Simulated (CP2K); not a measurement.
# Energy of WS2 along an even scaling of the cell

System: WS2 (R3m, 3 atoms in the cell).
Method: Kohn-Sham DFT of a periodic cell, PBEsol, GTH-PBE with UZH-TZVP basis, no spin polarisation (CP2K 2026.2).

The 6 runs differ only in the geometry, by an even scaling of the cell at fixed fractional positions. The structure derives from an entry of the Crystallography Open Database.

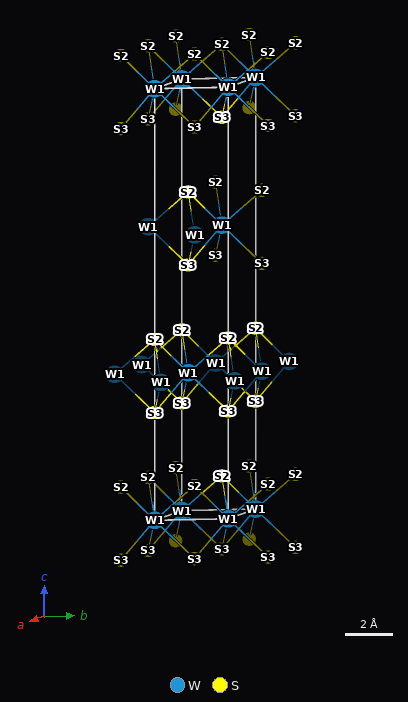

Figure 1. The structure of run 4 (ball-and-stick view of the cell 3 times as large as that of the calculation, set on its symmetry axes, seen slightly off an axis; neighbours outside the cell are drawn fainter; atoms are numbered from 1 in the order of the input).

### Input of run 4
```
&GLOBAL
  PROJECT ws2_eos
  RUN_TYPE ENERGY_FORCE
  PRINT_LEVEL LOW
&END GLOBAL
&FORCE_EVAL
  METHOD QS
  STRESS_TENSOR ANALYTICAL
  &DFT
    BASIS_SET_FILE_NAME BASIS_MOLOPT_UZH
    POTENTIAL_FILE_NAME POTENTIAL_UZH
    WFN_RESTART_FILE_NAME previous-RESTART.kp
    &MGRID
      CUTOFF 450
      REL_CUTOFF 60
      NGRIDS 4
    &END MGRID
    &QS
      METHOD GPW
      EPS_DEFAULT 1.0E-10
    &END QS
    &KPOINTS
      SCHEME MONKHORST-PACK 10 10 10
      GAMMA_CENTERED T
      SYMMETRY T
      SYMMETRY_BACKEND SPGLIB
    &END KPOINTS
    &SCF
      SCF_GUESS RESTART
      EPS_SCF 1.0E-6
      MAX_SCF 100
      ADDED_MOS 15
      CHOLESKY OFF
      EPS_EIGVAL 1.0E-7
      &DIAGONALIZATION ON
        ALGORITHM STANDARD
      &END DIAGONALIZATION
      &MIXING ON
        METHOD BROYDEN_MIXING
        ALPHA 0.4
        BETA 1.5
        NBUFFER 8
      &END MIXING
      &SMEAR ON
        METHOD FERMI_DIRAC
        ELECTRONIC_TEMPERATURE [K] 580.226
      &END SMEAR
    &END SCF
    &XC
      &XC_FUNCTIONAL
        &GGA_X_PBE_SOL
        &END GGA_X_PBE_SOL
        &GGA_C_PBE_SOL
        &END GGA_C_PBE_SOL
      &END XC_FUNCTIONAL
    &END XC
    &PRINT
      &KPOINTS ON
      &END KPOINTS
      &MULLIKEN ON
      &END MULLIKEN
      &MO ON
        ENERGIES T
        OCCUPATION_NUMBERS T
        &EACH
          QS_SCF 0
        &END EACH
        ADD_LAST NUMERIC
      &END MO
    &END PRINT
  &END DFT
  &SUBSYS
    &CELL
      A 6.4699298698 0.0000000000 0.0000000000
      B 5.6889710567 3.0814932804 0.0000000000
      C 5.6889710566 1.4417854203 2.7233904676
      PERIODIC XYZ
    &END CELL
    &COORD
      W   0.0000000000 0.0000000000 0.0000000000
      S   10.3696136222 2.6280249251 1.5822898617
      S   13.3912583489 3.3938160091 2.0433598678
    &END COORD
    &KIND W
      BASIS_SET TZVP-MOLOPT-PBE-GTH-q14
      POTENTIAL GTH-PBE-q14
    &END KIND
    &KIND S
      BASIS_SET TZVP-MOLOPT-PBE-GTH-q6
      POTENTIAL GTH-PBE-q6
    &END KIND
    &PRINT
      &ATOMIC_COORDINATES ON
      &END ATOMIC_COORDINATES
      &CELL ON
      &END CELL
    &END PRINT
  &END SUBSYS
  &PRINT
    &FORCES ON
    &END FORCES
    &STRESS_TENSOR ON
    &END STRESS_TENSOR
  &END PRINT
&END FORCE_EVAL
```

Command:
```bash
OMP_NUM_THREADS=1 cp2k.psmp -i ws2_eos.inp -o ws2_eos.out
```

Lattice vectors (Å) and fractional positions of run 4:
```
   6.469930    0.000000    0.000000
   5.688971    3.081493    0.000000
   5.688971    1.441785    2.723390
W   0.000000  0.000000  0.000000
S   0.581000  0.581000  0.581000
S   0.750300  0.750300  0.750300
```

Run 3 differs from it as follows:
```diff
-      A 6.4699298698 0.0000000000 0.0000000000
-      B 5.6889710567 3.0814932804 0.0000000000
-      C 5.6889710566 1.4417854203 2.7233904676
+      A 6.3842253431 0.0000000000 0.0000000000
+      B 5.6136115734 3.0406739936 0.0000000000
+      C 5.6136115733 1.4226866759 2.6873148229
-      S   10.3696136222 2.6280249251 1.5822898617
-      S   13.3912583489 3.3938160091 2.0433598678
+      S   10.2322515726 2.5932125490 1.5613299121
+      S   13.2138698019 3.3488595103 2.0162923116
```

### Results, with one run withheld

| run | volume per atom (Å³) | free energy per atom, from the lowest run given (meV) | pressure (GPa) | gap on the mesh (eV) |
| --- | --- | --- | --- | --- |
| 1 | 16.679 | 33.89 | 11.97 | 0.93 |
| 2 | 17.034 | 12.37 | 7.54 | 0.96 |
| 3 | 17.389 | ? | ? | ? |
| 4 | 18.099 | 0.00 | −3.24 | 1.03 |
| 5 | 18.454 | 10.43 | −6.13 | 1.05 |
| 6 | 18.809 | 26.92 | −8.72 | 1.07 |

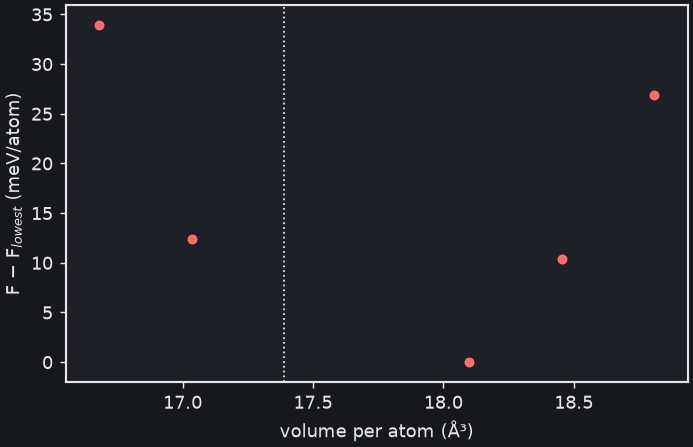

Figure 2. Free energy per atom of the runs given; the dotted line marks run 3.

Estimate the energy of run 3 from the others.

A cubic polynomial in V^(−2/3) (the Birch–Murnaghan form), fitted to the 5 runs given, misses them by under 0.01 meV per atom. With x = V^(−2/3) − 0.14678 Å⁻², it reads F = −3.6223 − 443.95 x + 9.758e+05 x² + 1.1751e+06 x³ (meV per atom). At run 3 it gives 0.17 meV per atom, and the run itself gives 0.17. The slope of the fit gives a pressure −dF/dV of 3.55 GPa there, and the run prints 3.55 GPa. The fit has its minimum at 17.742 Å³ per atom, where V d²F/dV² gives 169 GPa. Cell shape and fractional positions are held, so this is the stiffness under even scaling; the relaxed bulk modulus wasn't computed and can be far lower in a crystal of layers, chains or molecules like this one. The gap on the mesh goes, without turning, from 0.93 eV in run 1 to 1.07 eV in run 6; run 3 has 0.99 eV. These are gaps of this functional on this mesh, which can miss the band edges; they aren't the measured gap.

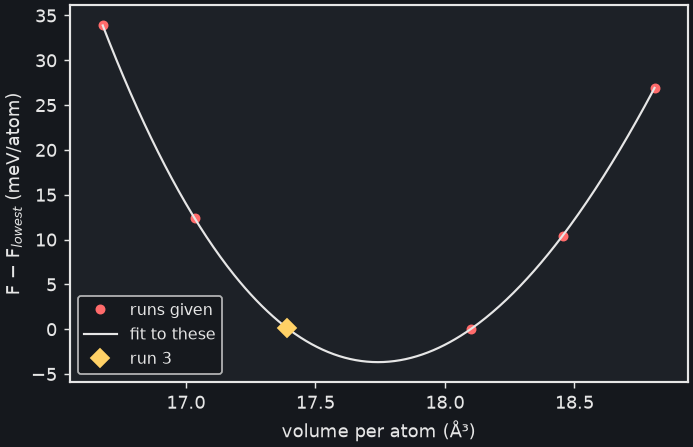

Figure 3. The fit and the withheld run.

### Some lines of the output (run 3)
```
[...]
 CELL_REF| Volume [angstrom^3]:                                        52.167090
                        Smear method:                                FERMI_DIRAC
  Step     Update method      Time    Convergence         Total energy    Change
  Fermi energy:                                                 0.35259288546763
  Total energy:                                               -88.54818234511103
  Total energy (extrapolated to T->0):                        -88.54818233532333
 MO| E(Fermi):            0.352593 a.u.          9.594540 eV
 MO| Band gap:            0.135771 a.u.          3.694526 eV
 MO| Band gap:            0.147109 a.u.          4.003052 eV
 MO| Band gap:            0.146407 a.u.          3.983933 eV
 MO| Band gap:            0.145290 a.u.          3.953555 eV
 MO| Band gap:            0.138461 a.u.          3.767725 eV
 MO| Band gap:            0.112213 a.u.          3.053461 eV
 MO| Band gap:            0.121006 a.u.          3.292745 eV
```

Notes: Spin–orbit coupling is left out, which matters for W.

Time and hardware: 6 timed runs behind this (PBEsol single point; inputs of 3 atoms) needed 79 to 97 s of wall time each (median 82 s), on one thread of Intel Xeon 6975P-C (Granite Rapids). The hosts were shared, so the times are rough.
